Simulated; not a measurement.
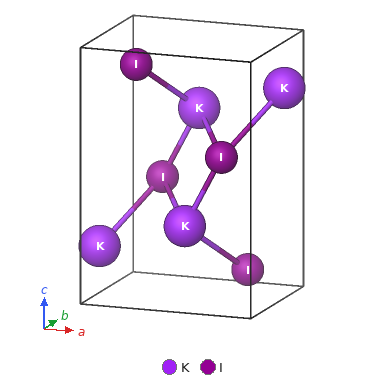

System: KI, space group Pnma (No. 62). The picture shows the cell.

Structure:
```xyz
8
Lattice="6.4200 0.0000 0.0000 0.0000 5.2900 0.0000 0.0000 0.0000 9.3000" Properties=species:S:1:pos:R:3 pbc="T T T"
K     0.2247    1.3225    1.8321
K     3.4347    1.3225    2.8179
K     2.9853    3.9675    6.4821
K     6.1953    3.9675    7.4679
I     1.6050    1.3225    8.5281
I     4.8150    1.3225    5.4219
I     1.6050    3.9675    3.8781
I     4.8150    3.9675    0.7719
```

How it was computed, with an electronic-structure code: one atom of a crystal moved along a line, all else fixed, by plane-wave density functional theory with PAW datasets, free energies less that of the undisturbed cell, pressure positive in compression; scalar-relativistic. Level: PBE, no spin polarisation.

- wave cutoff: 420 eV
- k mesh: 4×4×4
- occupations: Gaussian
- smearing width: 0.05 eV
- k shift: (0, 0, 0) (mesh steps)
- start: as given
- moved atom: 5
- direction: (0, 1, 0) (Cartesian unit vector)

Predict the energy change, force along the direction (sum over moved atoms) and pressure against displacement. The displacement takes the values −0.10, −0.06, 0.00, 0.04, 0.08 Å.

The energy rises on both sides of the starting structure, which is therefore the lowest of these points. The energy change is 0.0074 eV/cell at displacement −0.10 Å and 0.0047 eV/cell at 0.08 Å; the lowest computed point is at displacement 0.00 Å (0.0000 eV/cell), and no other minimum shows among the points. The force along the direction (sum over moved atoms) falls from 0.1486 eV/Å at displacement −0.10 Å to −0.1184 eV/Å at 0.08 Å, and changes sign near 0.00 Å. The pressure goes from 3.964 GPa at displacement −0.10 Å to 3.960 GPa at 0.08 Å, not monotonically, with a low of 3.951 GPa at 0.00 Å.

| displacement (Å) | energy change (eV/cell) | force along the direction (sum over moved atoms) (eV/Å) | pressure (GPa) |
| --- | --- | --- | --- |
| −0.10 | 0.0074 | 0.1486 | 3.964 |
| −0.06 | 0.0027 | 0.0886 | 3.956 |
| 0.00 | 0.0000 | 0.0000 | 3.951 |
| 0.04 | 0.0012 | −0.0589 | 3.953 |
| 0.08 | 0.0047 | −0.1184 | 3.960 |

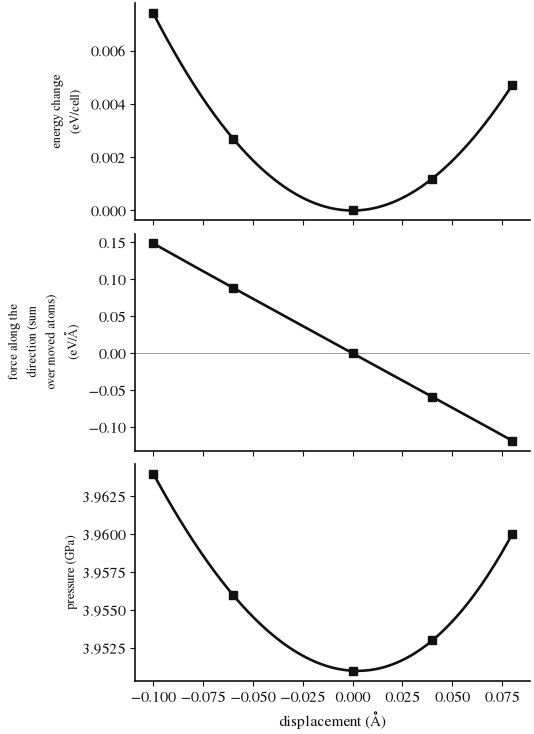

Note: reference crystal is not relaxed.

Time and hardware: 5 of the runs behind this (PBE single point; inputs of 8 atoms) took 32 to 54 s of wall time each (median 53 s), on 2 threads (processor not recorded). The program was a development build.
